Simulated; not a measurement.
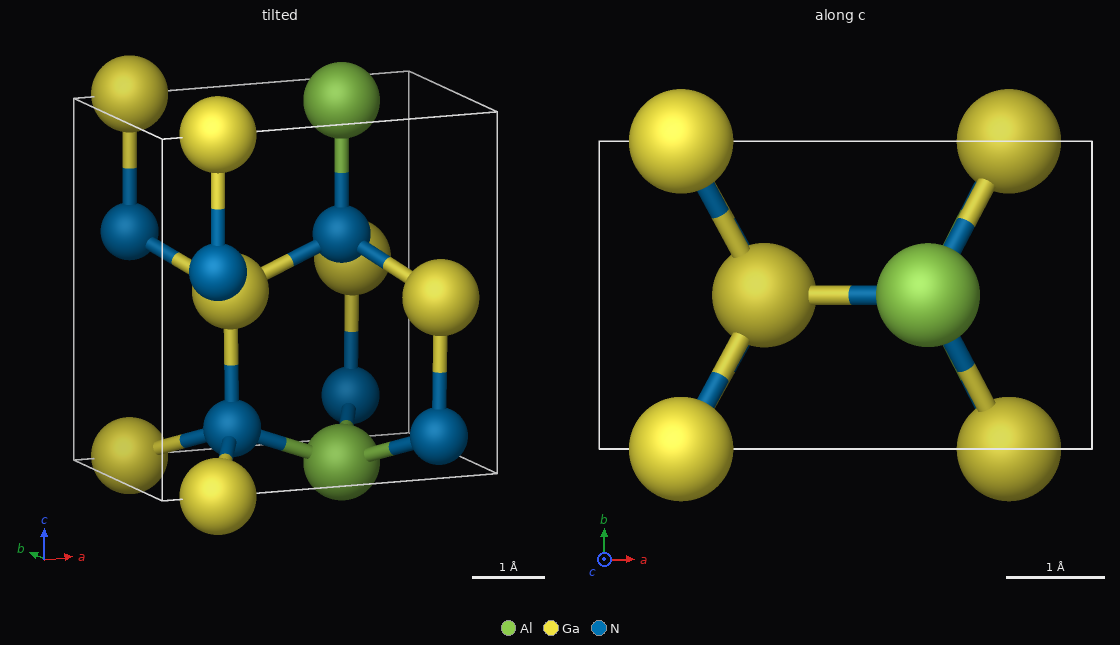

The crystal in a ball-and-stick representation, seen slightly off an axis and along the c axis. The wireframe shows the conventional unit cell.

AlGa₃N₄, space group Pm (No. 6), a = 5.07 Å, b = 3.16 Å, c = 5.14 Å, α = 90.00°, β = 90.04°, γ = 90.00°.

Calculation details: DFT r2SCAN, scalar-relativistic, plane waves, PAW; a plane-wave cutoff of 500 eV, k-points about 0.31 Å⁻¹ apart, Gaussian smearing of 0.05 eV, no spin polarisation.

> What does the calculation say: metal or gapped?

An insulator at this level, with a gap of 3.10 eV on the k-mesh (the true edges may lie between mesh points, so the gap can be somewhat smaller).

> Under what pressure is the structure?

The computed pressure is 19.9 GPa (compressed: it would expand). The stress isn't hydrostatic: its largest component is 43.2 GPa in size.

The structure was taken from a structure listed in the Materials Project. The cell was then strained or its atoms displaced on purpose. An electronic-structure calculation with the program was run on it.

At this level of theory the run's own cell isn't at rest (compressed, at 20 GPa and forces up to 1.5 eV/Å), so its distances can differ from those at equilibrium, the more so the softer the solid.

Run time: the r2SCAN single point behind this (8 atoms in its input) took 20 s of wall time on 2 threads of virtual AMD Turin (Zen 5), with a peak memory of 0.62 GiB. The command was `dft run input.yaml --threads 2 --pin off --max-ram 5120MiB --backend cpu --events-out ev --progress --plain --runs-dir out`. The host was shared, so the time is rough. The program was a development build.
